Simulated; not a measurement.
# Al3Ru2 (I4/mmm): notebook

The runs below take Al3Ru2 through relaxation of cell and atoms, with LDA, r2SCAN.

Everything below comes from runs of the program. Logs are shortened: lines on timing, memory, paths and dates and some standing lists are left out, and cuts for length are marked.

### 1 The crystal as given

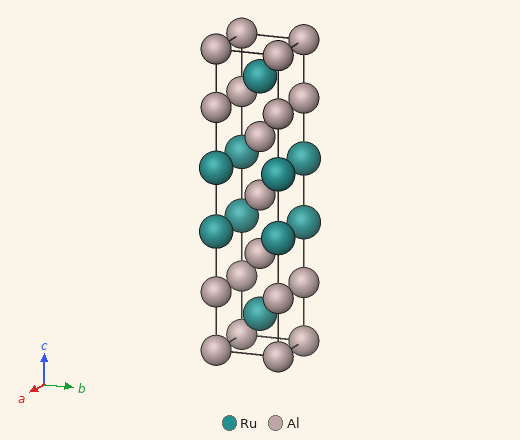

The structure, seen slightly off an axis (ruthenium teal, aluminium light grey).

The cell comes from a database or a generator and needn't be the stable form of this composition.

### 2 Relaxation of cell and atoms, LDA

Input file input.yaml:

```yaml
crystal:
  lattice:
    - [-1.538900875, 1.538900875, 7.14310203]
    - [1.538900875, -1.538900875, 7.14310203]
    - [1.538900875, 1.538900875, -7.14310203]
  atoms:
    - { symbol: Ru, position: [0.39413143, 0.39413143, 0.0] }
    - { symbol: Ru, position: [0.60586857, 0.60586857, 0.0] }
    - { symbol: Al, position: [0.19381538, 0.19381538, 0.0] }
    - { symbol: Al, position: [0.80618462, 0.80618462, 0.0] }
    - { symbol: Al, position: [0.0, 0.0, 0.0] }
hamiltonian:
  xc: lda
  pseudopotentials: { kind: paw }
kpoints:
  mp_grid: { grid: [12, 12, 12] }
scf:
  occupations: { method: fermi_dirac, width: 0.05 }
output:
  forces: true
  stress: true
  eigenvalues: true
  write_density: true
  write_potential: true
  elf: true
  volumetric_format: npy
relax:
  f_tol: 0.01
  max_steps: 40
  cell: { stress_tol: 0.05 }
```

Potentials or basis: built-in PAW.

Started as:

```bash
$ dft run input.yaml --threads 2 --pin off --max-ram 5632MiB --backend cpu --events-out ev --progress --plain --runs-dir out
```

Output:

```text
Warning: RAYON_NUM_THREADS=2 ignored (pool sized by the plan → 2); use --threads N
basis.fft_grid_basis auto: the FFT boxes are laid along the combinations [[1, -1, 0], [0, 1, 0], [1, 0, 1]] of the cell's own vectors, 4.353, 7.467 and 3.078 Å long. The dense box has 30×50×24 points. Along the cell's own vectors, as sized, it would have 50×50×50, 3.47 times as many. Of the 16 symmetry operations that the crystal satisfies within crystal.symmetry.tolerance (time reversal apart; of a slab, those that keep its plane) the dense box along the cell's own vectors carries 16, and the one as laid loses 14 of those. basis.fft_grid_basis: typed keeps the cell's own vectors: state it where this run's energies or levels are differenced outside the engine with another run's, or held beside a run that keeps those vectors. Those combinations have planes normal to reciprocal vector 3, as the cell's own vectors have. Each planar average written beside output.write_density, output.write_potential has a row for each plane of the box: 24. The volumetric files lie along those combinations, not along the cell's own vectors: a cube or XSF file states them, and fields.json those of NumPy files.
Engine: dft, aarch64-unknown-linux-gnu
Pseudopotentials: kind: paw
Pseudopotential: Ru, paw, valence charge 16, recommended cutoff 420 eV (normal), Ru.paw
Pseudopotential: Al, paw, valence charge 3, recommended cutoff 420 eV (normal), Al.paw
Functional definition: SPW92
  exchange = slater_x
  correlation = pw_c
Crystal: 5 atoms, lattice volume = 67.666 Å³
Basis set: ecut = 420 eV, 1331 PW (Γ), FFT grids on a1−a2, a2, a1+a3
Bands: 26, of which v1, the nominal top of the filled ones, is band 21 counted from 1 (20 counted from 0)
Symmetry: 16 space group operations
Space group: I4/mmm (ITA 139), of the structure as read, at distance tolerance 4.1e-5 Å
k-points: 163 of 1728
Non-local potential: Ru, projectors of the file, l = 0: 3, l = 1: 2, l = 2: 2, l = 3: 1
Non-local potential: Al, projectors of the file, l = 0: 2, l = 1: 2, l = 2: 1
PAW form: soft (Blöchl's): semilocal exchange-correlation on the pseudo side does not see the compensation charge
PAW frozen core: Ru, regenerated for the run's functional, and the local potential with it (the file was generated under x = pbe(κ = 0.804, μ = 0.2195149727645171), c = pbe(β = 0.06672455060314922))
PAW frozen core: Al, regenerated for the run's functional, and the local potential with it (the file was generated under x = pbe(κ = 0.804, μ = 0.2195149727645171), c = pbe(β = 0.06672455060314922))
PAW one-centre angular grid: Ru, 590 points (default); XC on 64 Gauss nodes
PAW one-centre angular grid: Al, 110 points (default); XC on 64 Gauss nodes
Initial density: superposition of atomic densities (neutral atoms: chi_scale 0, normalization atom), corrected by the library's trained network
Initial wavefunctions: pseudopotential atomic-orbital guess
Functional: x = slater, c = lda
SCF iter   1: F=—  HF=-13058.645983 eV  |F-HF|=—  |Δ(HF+E_count)|=         —  Δρ=4.64e-3  dr2=2.43e-2  ethr=1.77e-3  ⟨swp⟩=6.8  Hψ=20046  notcnv=0
preconditioner: auto → Kerker (q_TF=auto, 2.510 Å⁻¹)  [metal: Δε(μ)=0.019 eV  Ē_g=6.584 eV  σ=0.050 eV  W_gap=0.09  n_scr=20 (ndim 8)  ℏωp=22.6 eV  f_vac=0.000  D(μ)=1.66/eV (n_scr^D=12)]
SCF iter   2: F=—  HF=-13058.644031 eV  |F-HF|=—  |Δ(HF+E_count)|=   1.95e-3  Δρ=2.71e-3  dr2=9.59e-3  ethr=5.92e-5  ⟨swp⟩=1.0  Hψ=5547  notcnv=0
SCF iter   3: F=—  HF=-13058.642661 eV  |F-HF|=—  |Δ(HF+E_count)|=   1.37e-3  Δρ=3.83e-4  dr2=1.08e-4  ethr=2.34e-5  ⟨swp⟩=2.0  Hψ=5477  notcnv=0
SCF iter   4: F=—  HF=-13058.642632 eV  |F-HF|=—  |Δ(HF+E_count)|=   2.87e-5  Δρ=9.60e-5  dr2=1.16e-5  ethr=2.63e-7  ⟨swp⟩=2.1  Hψ=7160  notcnv=0
SCF iter   5: F=—  HF=-13058.642630 eV  |F-HF|=—  |Δ(HF+E_count)|=   2.84e-6  Δρ=3.46e-5  dr2=1.40e-6  ethr=2.82e-8  ⟨swp⟩=1.8  Hψ=5015  notcnv=0
SCF iter   6: F=-13058.642629 eV  HF=-13058.642629 eV  |F-HF|=2.00e-8  |Δ(HF+E_count)|=   2.63e-7  Δρ=8.90e-6  dr2=3.61e-8  ethr=2.44e-10  ⟨swp⟩=8.9  Hψ=28527  notcnv=0
SCF 1 converged in 6 iterations: F = -13058.642629 eV  dr2 = 3.61e-8
relax step   1: F+E_penalty+E_count = -13058.64262930 eV  Δ(F+E_penalty+E_count) = +0.000e0 eV  max|allowed force component| = 1.066e-1 eV/Å  Δτ_max = 0.0000 Å  P = -5.482 GPa  Ω = 67.666 Å³  (6 SCF iters, dr2 threshold 1.00e-7 eV, accepted)
Crystal: 5 atoms, lattice volume = 65.300 Å³
Basis set: ecut = 420 eV, 1267 PW (Γ), FFT grids on a1−a2, a2, a1+a3
Initial density: handed on by an earlier stage of this run
Initial wavefunctions: those handed on with the density
iter 1 solved again at ethr=5.76e-5 eV; its pass at ethr=3.10e-3 eV (dr2=2.36e-2 eV) is discarded
SCF iter   1: F=—  HF=-13058.678178 eV  |F-HF|=—  |Δ(HF+E_count)|=         —  Δρ=4.77e-3  dr2=2.00e-2  ethr=5.76e-5  ⟨swp⟩=1.0  Hψ=21571  notcnv=0
preconditioner: auto → Kerker (q_TF=auto, 2.525 Å⁻¹)  [metal: Δε(μ)=0.021 eV  Ē_g=6.812 eV  σ=0.050 eV  W_gap=0.11  n_scr=20 (ndim 8)  ℏωp=23.0 eV  f_vac=0.000  D(μ)=1.52/eV (n_scr^D=4)]
SCF iter   2: F=—  HF=-13058.674416 eV  |F-HF|=—  |Δ(HF+E_count)|=   3.76e-3  Δρ=2.22e-3  dr2=3.82e-3  ethr=4.88e-5  ⟨swp⟩=1.0  Hψ=4238  notcnv=0
SCF iter   3: F=—  HF=-13058.673632 eV  |F-HF|=—  |Δ(HF+E_count)|=   7.84e-4  Δρ=4.08e-4  dr2=7.20e-5  ethr=9.31e-6  ⟨swp⟩=2.0  Hψ=5529  notcnv=0
SCF iter   4: F=—  HF=-13058.673622 eV  |F-HF|=—  |Δ(HF+E_count)|=   9.40e-6  Δρ=8.85e-5  dr2=6.84e-6  ethr=1.76e-7  ⟨swp⟩=2.3  Hψ=6795  notcnv=0
SCF iter   5: F=—  HF=-13058.673621 eV  |F-HF|=—  |Δ(HF+E_count)|=   1.40e-6  Δρ=1.59e-5  dr2=5.05e-7  ethr=1.67e-8  ⟨swp⟩=2.4  Hψ=5840  notcnv=0
SCF iter   6: F=-13058.673621 eV  HF=-13058.673621 eV  |F-HF|=3.86e-8  |Δ(HF+E_count)|=   1.28e-7  Δρ=6.92e-6  dr2=4.78e-8  ethr=1.22e-9  ⟨swp⟩=8.3  Hψ=25780  notcnv=0
SCF 2 converged in 6 iterations: F = -13058.673621 eV  dr2 = 4.78e-8
[... 33 lines left out ...]
iter 5 did not close the SCF: its close was put off for the readings that it lacked (scf_convergence_deferred on its scf_iter line)
SCF iter   5: F=-13058.675892 eV  HF=-13058.675892 eV  |F-HF|=3.64e-12  |Δ(HF+E_count)|=  3.64e-12  Δρ=1.88e-8  dr2=1.60e-13  ethr=1.00e-12  ⟨swp⟩=1.0  Hψ=4238  notcnv=0
iter 6 did not close the SCF: its close was put off for the readings that it lacked (scf_convergence_deferred on its scf_iter line)
SCF iter   6: F=-13058.675892 eV  HF=-13058.675892 eV  |F-HF|=3.64e-12  |Δ(HF+E_count)|=  7.28e-12  Δρ=3.77e-9  dr2=5.22e-15  ethr=1.00e-12  ⟨swp⟩=1.0  Hψ=4238  notcnv=0
iter 7 did not close the SCF: its close was put off for the readings that it lacked (scf_convergence_deferred on its scf_iter line)
SCF iter   7: F=-13058.675892 eV  HF=-13058.675892 eV  |F-HF|=3.64e-12  |Δ(HF+E_count)|=  3.64e-12  Δρ=8.79e-10  dr2=2.83e-16  ethr=1.00e-12  ⟨swp⟩=1.0  Hψ=4238  notcnv=0
SCF iter   8: F=-13058.675892 eV  HF=-13058.675892 eV  |F-HF|=3.64e-12  |Δ(HF+E_count)|=  3.64e-12  Δρ=2.02e-10  dr2=1.53e-17  ethr=1.00e-12  ⟨swp⟩=2.0  Hψ=10474  notcnv=0
SCF 5 converged in 8 iterations: F = -13058.675892 eV  dr2 = 1.53e-17
relax step   5: F+E_penalty+E_count = -13058.67589228 eV  Δ(F+E_penalty+E_count) = +5.124e-4 eV  max|allowed force component| = 2.188e-3 eV/Å  Δτ_max = 0.0000 Å  P = -0.032 GPa  Ω = 65.788 Å³  stress off target by 4.94e-2 GPa  SCF on the basis re-selected at this cell (its energy is not comparable with the rows above)  (8 SCF iters)
basis re-selected at this cell: Δ(F+E_penalty+E_count) = +5.124e-4 eV, ΔP = -0.015 GPa vs the last step (what re-selecting the basis moved, of the pressure what is left beyond the Pulay correction that the steps carried, after the strain that the cell walked since its last selection, with what the two solves' SCF thresholds leave and, on support functions, any second-order correction that the steps lacked; it is no measure of the basis error at this ecutwfc). This SCF's stress stands 4.94e-2 GPa from its target on what of the cell is left free (relax.cell.stress_tol is 5.00e-2 GPa) and its largest allowed force component is 2.19e-3 eV/Å (relax.f_tol is 1.00e-2 eV/Å): within both
SCF converged after 8 iterations
Free energy (F): -13058.675892 eV
Harris-Foulkes:  -13058.675892 eV  (|F-HF|=3.64e-12)
Internal energy: -13058.663034 eV  (E = F + TS)
E sigma→0 (E₀):  -13058.669463 eV
Entropy (-TS):   -0.012858 eV (-2.572 meV/atom)
Fermi energy:    15.005708 eV
--- Per-component energies (eV) ---
  E_band       = -256.387794
  E_kinetic    = 1115.785237
  E_local      = -4053.574831  (includes V_loc(G=0)·N_el)
  E_nonlocal   = 732.322932
  E_hartree    = 1494.135396
  E_xc         = -503.631942
  E_vxc        = -574.134505  (∫ρ·V_xc dr)
  E_paw        = -8015.326847  (= ΣΔE_a)
  E_vpaw       = -465.056963  (= ΣTr[D̂ρ^β])
  E_aug_tail   = -0.000456  (compensation charges beyond the density's cutoff)
  E_ewald      = -3829.683043
  E_core_change = 1.310520  (= ΣΔE_core)
  E_smearing   = -0.012858  (= −TS)
  E_closure    = -0.000000  (closes the sum)
  Σ components = -13058.675892   (vs F -13058.675892, Δ=0.00e0)
--- Forces (eV/Å), atoms counted from 1 ---
  atom   1  Ru    -0.00000000    -0.00000000    -0.00218785
  atom   2  Ru     0.00000000     0.00000000     0.00218785
  atom   3  Al     0.00000000     0.00000000    -0.00118782
  atom   4  Al     0.00000000     0.00000000     0.00118782
  atom   5  Al     0.00000000     0.00000000     0.00000000
  max |Σ_I F_I| component: 6.07e-18 eV/Å
--- Stress (GPa, compression-positive) ---
       -0.049400      -0.000000       0.000000
       -0.000000      -0.049400       0.000000
        0.000000       0.000000       0.001491
  P = ⅓ Tr σ = -0.0324 GPa (-0.324 kbar)
--- Band table (eV; the first three rows and the last of 163) ---
  k-point 0: bands = ["-56.7590", "-56.7509", "-26.8917", "-26.8198", "-26.8198", "-26.8107", "-26.8107", "-26.7832", "4.5067", "7.5030", "7.6839", "11.1581", "11.3675", "11.6461", "13.4426", "13.5555", "13.5555", "14.1145", "14.1145", "14.7543", "14.9029", "18.4765", "19.7099", "20.5099", "20.5099", "21.0592"]
  k-point 1: bands = ["-56.7573", "-56.7492", "-26.8889", "-26.8312", "-26.8302", "-26.8217", "-26.8210", "-26.7810", "4.7477", "7.6451", "7.9475", "11.2522", "11.4613", "11.7184", "13.3366", "13.3636", "13.6371", "13.9152", "14.0214", "14.4199", "14.6120", "18.7645", "19.3518", "19.8410", "19.9546", "20.6717"]
  k-point 2: bands = ["-56.7528", "-56.7447", "-26.8814", "-26.8615", "-26.8587", "-26.8511", "-26.8490", "-26.7751", "5.4462", "8.0469", "8.6743", "11.4967", "11.7179", "11.8473", "12.8292", "13.1845", "13.5291", "13.5350", "13.6328", "13.9159", "14.0380", "18.3106", "18.7483", "19.8516", "20.0222", "20.0511"]
  k-point 162: bands = ["-56.7589", "-56.7509", "-26.8898", "-26.8199", "-26.8199", "-26.8106", "-26.8106", "-26.7852", "4.9964", "5.7838", "9.5735", "10.8372", "11.2748", "11.7576", "12.9869", "13.3354", "13.3354", "14.4603", "14.4603", "14.7710", "14.8853", "17.4604", "19.3816", "19.3816", "20.7435", "22.1312"]
--- Relaxed structure (4 steps of the walk, 4 accepted, 1 SCFs on fresh bases) ---
  F+E_penalty+E_count = -13058.67589228 eV   max|allowed force component| = 2.188e-3 eV/Å   (the final SCF, on the basis selected at the relaxed cell)
  cell:  # Å, volume = 65.7878 Å³
    - [-1.5247507638128537, 1.5247507638128537, 7.074371039725456]
    - [1.5247507638128537, -1.5247507638128537, 7.074371039725456]
    - [1.5247507638128537, 1.5247507638128537, -7.074371039725456]
  atoms:
    - { symbol: Ru, position: [0.39448878211292343, 0.39448878211292343, 1.9151019267277296e-35] }
    - { symbol: Ru, position: [0.6055112178870766, 0.6055112178870766, 1.9182507687094767e-35] }
    - { symbol: Al, position: [0.19378911952951233, 0.19378911952951233, -2.925577157530364e-37] }
    - { symbol: Al, position: [0.8062108804704878, 0.8062108804704878, 1.0363516439130603e-35] }
    - { symbol: Al, position: [1.2228026024831045e-19, 1.2228026024831047e-19, 1.4733200433497893e-35] }
```

Wall time 42 s (2 threads of Arm Neoverse V2, shared host); peak memory 0.51 GiB.

Results:

```yaml
Free_energy: -13058.6759 eV
Relaxed_volume: 13.16 Å³/atom
Relaxed_cell: a = 7.396 Å, b = 7.396 Å, c = 7.396 Å, α = 156.20°, β = 156.20°, γ = 33.90°
Space_group_after_relaxing_to_0.05_Å: I4/mmm (No. 139)
Energy_gained_by_relaxing: 6.7 meV/atom
Ionic_steps: 5
Pressure_after_relaxing: 0.0 GPa
Band_gap_on_the_k_mesh: none (metal or under the smearing width)
```

Forces in eV/Å, atoms in the order of the input:
```
Ru   0.000  0.000 -0.002
Ru   0.000  0.000  0.002
Al   0.000  0.000 -0.001
Al   0.000  0.000  0.001
Al   0.000  0.000  0.000
```

Step by step:
| step | energy change (eV) | largest force (eV/Å) | volume (Å³) |
| --- | --- | --- | --- |
| 1 | 0.0000 | 0.1066 | 67.67 |
| 2 | -0.0310 | 0.1032 | 65.30 |
| 3 | -0.0337 | 0.0155 | 65.81 |
| 4 | -0.0338 | 0.0023 | 65.79 |
| 5 | -0.0333 | 0.0022 | 65.79 |

Final structure:
```
Ru Al
1.0
    -1.52475    1.52475    7.07437
     1.52475   -1.52475    7.07437
     1.52475    1.52475   -7.07437
Ru Al
2 3
Direct
  0.39449 0.39449 0.00000
  0.60551 0.60551 0.00000
  0.19379 0.19379 0.00000
  0.80621 0.80621 0.00000
  0.00000 0.00000 0.00000
```

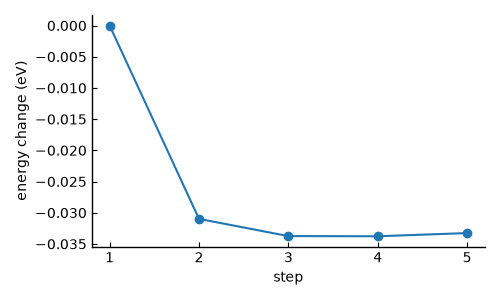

Energy along the run.

The maps below are laid out on the conventional cell.

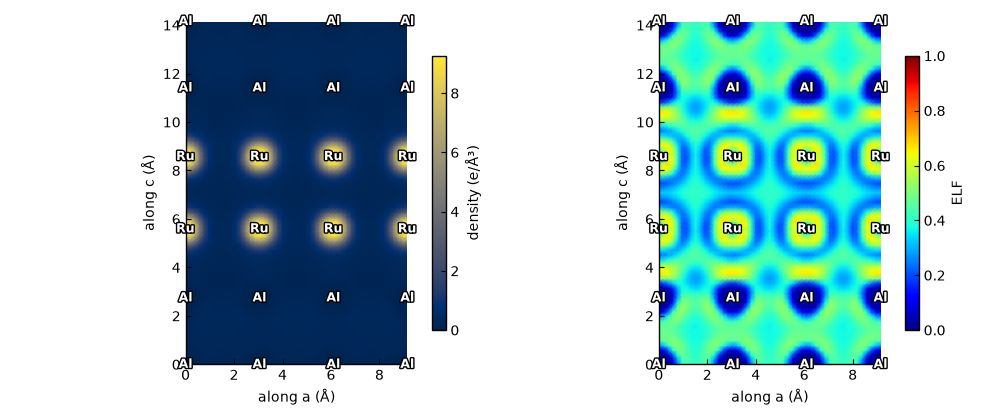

Density (left) and ELF (right) in the ac plane at y = 0.000 (fractional), which holds Ru and Al. Only atoms in the plane are labelled. Both are smooth PAW fields of the valence electrons: close to the nuclei they are not physical.

ELF peaks at 0.66 on the Al–Ru line, 1.0 Å from Al; 0.58 beside Al, off the lines to its neighbours, 1.1 Å from Al; 0.51 in the shell around Al, 1.1 Å from Al.

Caveat: the plane-wave basis is chosen anew once the cell has moved, so the energies of steps on either side of that aren't comparable; the PAW data sets come from PBE, with cores solved anew for the run's functional, which leaves a small shift of forces and pressure.

### 3 Relaxation of cell and atoms, r2SCAN

input.yaml, as its differences from that of step 2:

```diff
@@ -12,3 +12,3 @@
 hamiltonian:
-  xc: lda
+  xc: r2scan
   pseudopotentials: { kind: paw }
```

Potentials or basis: built-in PAW.

Started as:

```bash
$ dft run input.yaml --threads 2 --pin off --max-ram 5632MiB --backend cpu --events-out ev --progress --plain --runs-dir out
```

Wall time 85 s (2 threads of Arm Neoverse V2, shared host); peak memory 0.77 GiB.

It converged, with:

| Quantity | Value |
| --- | --- |
| Free energy | -13406.4830 eV |
| Relaxed volume | 13.52 Å³/atom |
| Relaxed cell | a = 7.471 Å, b = 7.471 Å, c = 7.471 Å, α = 156.25°, β = 156.25°, γ = 33.84° |
| Space group after relaxing (to 0.05 Å) | I4/mmm (No. 139) |
| Energy gained by relaxing | 0.1 meV/atom |
| Ionic steps | 4 |
| Pressure after relaxing | 0.0 GPa |
| Band gap on the k mesh | none (metal or under the smearing width) |

The path:
```
step  energy change (eV)  largest force (eV/Å)  volume (Å³)
   1              0.0000                0.0633        67.67
   2             -0.0004                0.0155        67.55
   3             -0.0005                0.0020        67.59
   4             -0.0004                0.0018        67.59
```

Final structure:
```xyz
5
Lattice="-1.5376 1.5376 7.1472 1.5376 -1.5376 7.1472 1.5376 1.5376 -7.1472" Properties=species:S:1:pos:R:3 pbc="T T T"
Ru    0.0000    0.0000    5.6377
Ru    0.0000    0.0000    8.6567
Al    0.0000    0.0000    2.7721
Al    0.0000    0.0000   11.5223
Al    0.0000    0.0000    0.0000
```

Levels at points of the mesh, in eV from the Fermi level:
```
              k point  band 19  band 20  band 21  band 22  band 23  band 24
   (0.00, 0.00, 0.00)    -0.95    -0.33    -0.19     3.66     4.92     5.80
  (0.00, 0.00, -0.50)     0.60     0.66     1.28     1.33     2.07     2.35
  (0.00, -0.50, 0.00)    -1.81    -1.21    -0.45     1.46     1.80     4.33
(-0.50, -0.50, -0.50)    -0.61    -0.31    -0.21     2.56     4.66     4.66
```

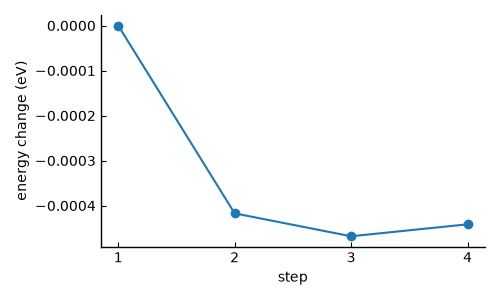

Energy along the run.

Axes a, b and c in the maps are those of the conventional cell.

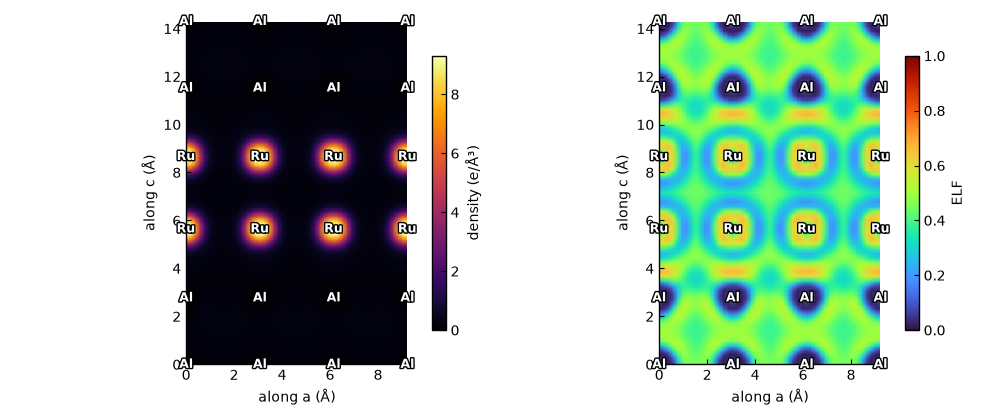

Density (left) and ELF (right) in the ac plane at y = 0.000 (fractional), which holds Ru and Al. Only atoms in the plane are labelled. Both are smooth PAW fields of the valence electrons: close to the nuclei they are not physical.

The highest ELF values outside the cores: 0.68 on the Al–Ru line, 1.1 Å from Al; 0.58 beside Al, off the lines to its neighbours, 1.1 Å from Al; 0.51 in the shell around Al, 1.1 Å from Al.

Caveat: the plane-wave basis is chosen anew once the cell has moved, so the energies of steps on either side of that aren't comparable; the PAW data sets come from PBE, with cores solved anew for the run's functional, which leaves a small shift of forces and pressure.
